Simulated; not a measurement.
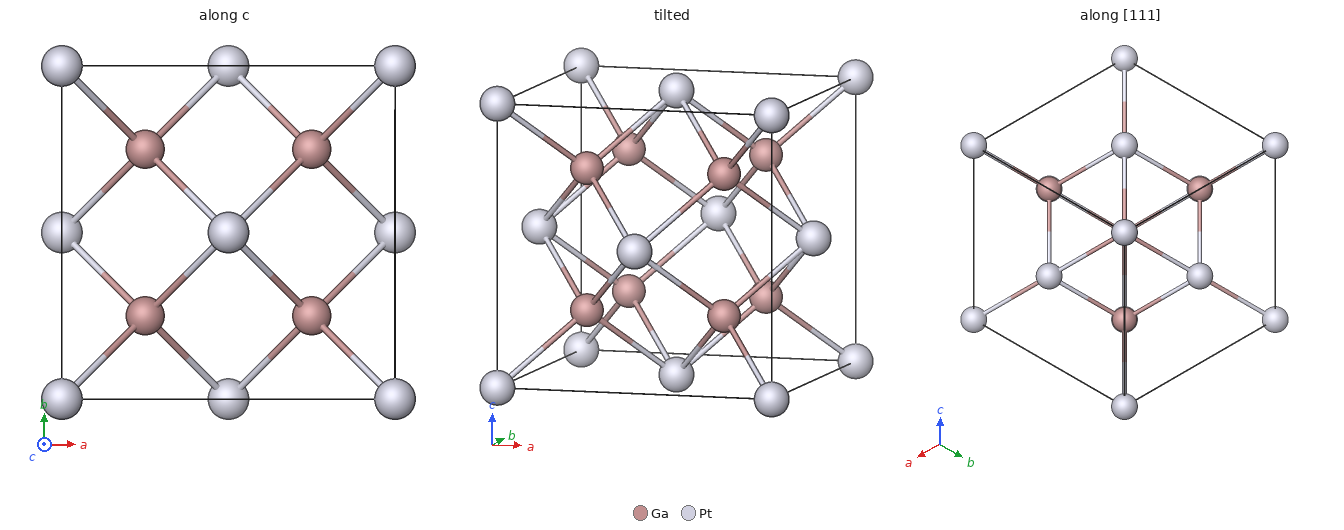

A ball-and-stick rendering, viewed along the c axis, slightly off an axis and along [111]. Atoms at the boundary of the conventional unit cell (the box) are drawn once for each face, edge or corner they touch.

### Work out the formula from the picture.

Ga₂Pt. The cell holds 8 Ga, 4 Pt, counting shared atoms by their share.

### Which Bravais lattice does it have?

Face-centred cubic.

### Give the space group.

Fm-3m (No. 225), with Ga on 8c and Pt on 4a.

### Which prototype does it follow?

Fluorite (CaF₂ type).

Its origin is a structure as deposited in the Crystallography Open Database. Earlier steps of the study may have refined or changed the cell and positions. It was run through an electronic-structure code as a DFT input.

The PBE single point behind this (3 atoms in its input) took 4.7 s (wall time) on one thread of Arm Neoverse V1, with a peak memory of 0.36 GiB. The host was shared with other jobs. The program was a development build.
